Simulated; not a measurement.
TiCo

```
Ti Co
1.0
     2.98611    0.00000    0.00000
     0.00000    2.98611    0.00000
     0.00000    0.00000    2.98611
Ti Co
1 1
Direct
  0.00000 0.00000 0.00000
  0.50000 0.50000 0.50000
```

Space group Pm-3m; a cell that goes back to a database of computed crystals (as listed there, or changed since), not necessarily the ambient phase; spin-polarised.

Method: DFT, PBE, PAW with the program's default frozen-core files, scalar-relativistic.

The density is the valence pseudo-density of a PAW calculation; it isn't the true density close to the nuclei.

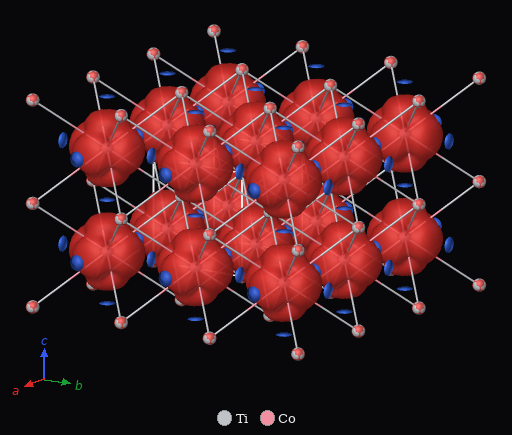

Figure 1. Isosurfaces of the magnetisation density (up minus down) at +0.015 (red) and −0.015 e/Å³ (blue), seen at an oblique angle. Sticks mark near contacts.

Question: Where is the spin, and how is it ordered?

Answer: The largest spin moments sit on Co: +1.0 μB in one cell of 2 atoms: parallel main moments, as they must be, since the calculation's own cell holds one magnetic site. The cell of the calculation (2 atoms) carries 0.9 μB of net spin moment.

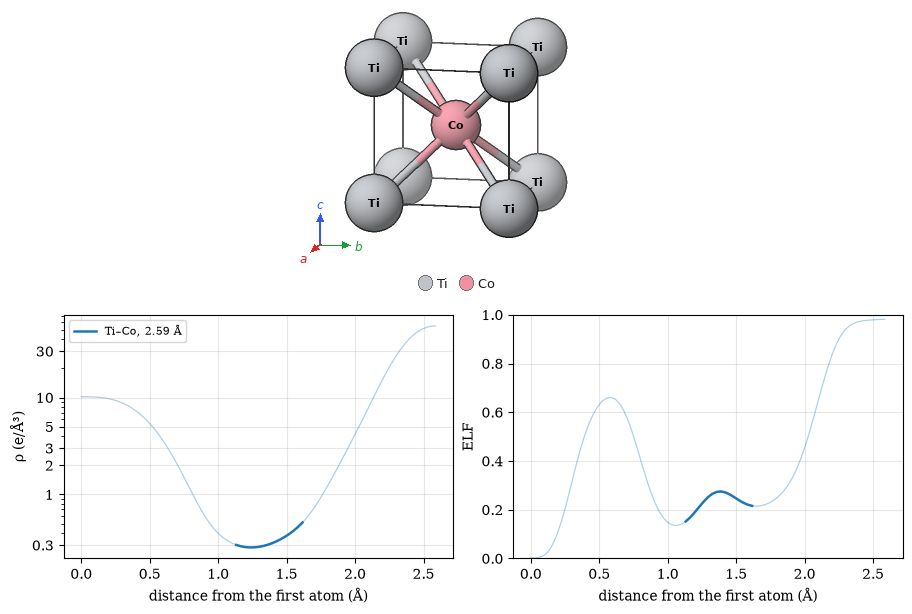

Figure 2. Valence pseudo-density and ELF along straight lines between neighbouring atoms. Thin, pale parts lie inside the atomic spheres. The structure is drawn too.

Question: What can be read from the curves?

Answer: Ti–Co (2.59 Å): the density is about 0.29 e/Å³ at the midpoint; the ELF is about 0.25 at the midpoint: no shared electron pair shows on this line.

Question: Does the calculation make it a metal, or give it a gap?

Answer: It is gapless in this calculation (a metal or semimetal).

The run behind this (2 atoms in its input) took 11 s on one thread of Arm Neoverse V1, with a peak memory of 0.35 GiB. The command was `dft run input.yaml --threads 1 --pin off --max-ram 3072MiB --backend cpu --events-out ev --progress --plain --runs-dir out`. The host was shared with other jobs. The program was a development build.
